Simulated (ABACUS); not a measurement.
**ErC₂: 7 runs along one coordinate**

System: ErC₂ (I4/mmm, 3 atoms in the cell).
Method: Kohn-Sham DFT of a periodic cell, PBE, PseudoDojo NC SR 0.4.1 PBE standard, lanthanides 3+ (f in core), spin-polarised (ABACUS 3.10.1).

The 7 runs differ only in the geometry, by an even scaling of the cell at fixed fractional positions. The structure derives from a Materials Project entry.

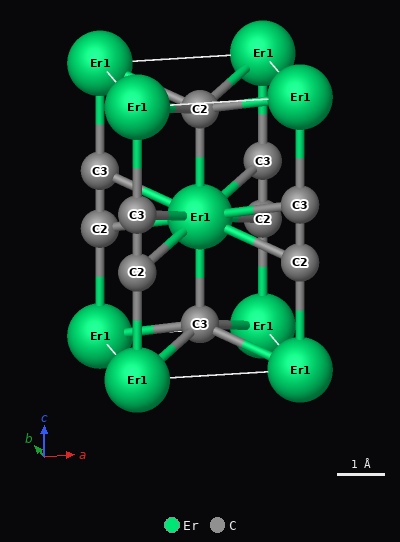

Figure 1. The structure of run 4 (ball-and-stick view of the cell 2 times as large as that of the calculation, set on its symmetry axes, seen slightly off an axis; atoms are numbered from 1 in the order of the input).

### The input of run 4
```
INPUT_PARAMETERS
suffix              ErC2
calculation         scf
basis_type          pw
pseudo_dir          ./
symmetry            1
dft_functional      pbe
ecutwfc             82
pseudo_rcut         10
nspin               2
nbands              14
ks_solver           dav
smearing_method     fd
smearing_sigma      0.00367493
scf_thr             1e-08
scf_nmax            100
mixing_type         broyden
mixing_beta         0.4
cal_force           1
cal_stress          1
kpar                4
```

### File STRU of run 4
```
ATOMIC_SPECIES
Er 167.2590 Er.upf
C 12.0110 C.upf

LATTICE_CONSTANT
1.8897261246

LATTICE_VECTORS
-1.8128580000 1.8128580000 3.0740880000
1.8128580000 -1.8128580000 3.0740880000
1.8128580000 1.8128580000 -3.0740880000

ATOMIC_POSITIONS
Direct

Er
0.0
1
0.0000000000 0.0000000000 0.0000000000 1 1 1 mag 0

C
0.0
2
0.3938530000 0.3938530000 0.0000000000 1 1 1 mag 0
0.6061470000 0.6061470000 0.0000000000 1 1 1 mag 0
```

### File KPT of run 4
```
K_POINTS
0
Gamma
10 10 10 0 0 0
```

Command:
```bash
OMP_NUM_THREADS=1 mpirun -np 4 abacus > log
```

Run 6 differs from it as follows:
```diff
--1.8128580000 1.8128580000 3.0740880000
-1.8128580000 -1.8128580000 3.0740880000
-1.8128580000 1.8128580000 -3.0740880000
+-1.8367141305 1.8367141305 3.1145411654
+1.8367141305 -1.8367141305 3.1145411654
+1.8367141305 1.8367141305 -3.1145411654
```

### Results, with one run withheld

```csv
run,volume per atom (Å³),"free energy per atom, from the lowest run given (meV)",pressure (GPa)
1,12.662,18.50,9.07
2,12.932,6.40,5.24
3,13.201,0.42,1.78
4,13.470,0.00,−1.36
5,13.740,4.59,−4.20
6,14.009,?,?
7,14.279,26.97,−9.08
```

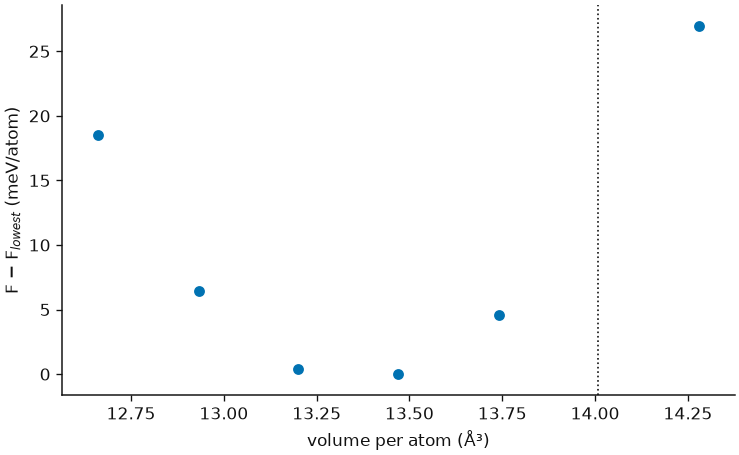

Figure 2. Free energy per atom of the runs given; the dotted line marks run 6.

What should run 6 give?

A cubic polynomial in V^(−2/3) (the Birch–Murnaghan form), fitted to the 6 runs given, misses them by at most 0.01 meV per atom. With x = V^(−2/3) − 0.17758 Å⁻², it reads F = −0.45655 − 51.743 x + 4.5786e+05 x² − 1.0304e+05 x³ (meV per atom). At run 6 it gives 13.70 meV per atom, and the run itself gives 13.72. The slope of the fit gives a pressure −dF/dV of −6.69 GPa there, and the run prints −6.76 GPa. The two needn't agree exactly: the fit is approximate, and the printed stress carries an error of its own. The fit has its minimum at 13.357 Å³ per atom, where V d²F/dV² gives 154 GPa. Cell shape and fractional positions are held, so this is the stiffness under even scaling; the relaxed bulk modulus wasn't computed.

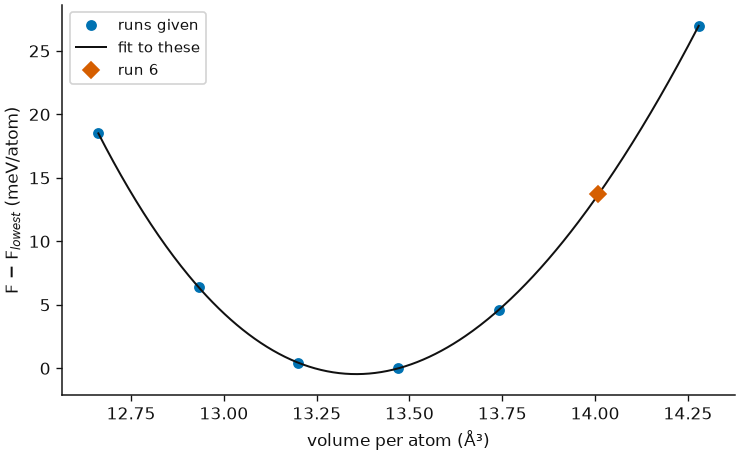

Figure 3. The fit and the withheld run.

### Some lines of the output (run 6)
```
[...]
 E_Fermi        0.8007742160         10.8950921489
 E_Fermi        0.8009894272         10.8980202472
 E_Fermi        0.8014919041         10.9048567968
 E_Fermi        0.8018073558         10.9091487367
 E_Fermi        0.8019024695         10.9104428248
 E_Fermi        0.8018802492         10.9101405032
 E_Fermi        0.8018691922         10.9099900651
 E_Fermi        0.8018765444         10.9100900962
 E_KS(sigma->0) -114.4258839434      -1556.8440203173
 E_Fermi        0.8018812386         10.9101539637
 final etot is -1556.8475952 eV
 EFERMI = 10.910153964 eV
 TOTAL-PRESSURE: -67.613785 KBAR
 !FINAL_ETOT_IS -1556.8475952195094578 eV
```

Notes: Points of doubt noted for this run: f electrons in core.

Run times: 7 timed runs behind this (PBE equation of state; inputs of 3 atoms) took 51 to 63 s of wall time each (median 58 s), on 4 MPI ranks of Intel Xeon Platinum 8488C (Sapphire Rapids). The hosts were shared with other jobs, which can slow a run.
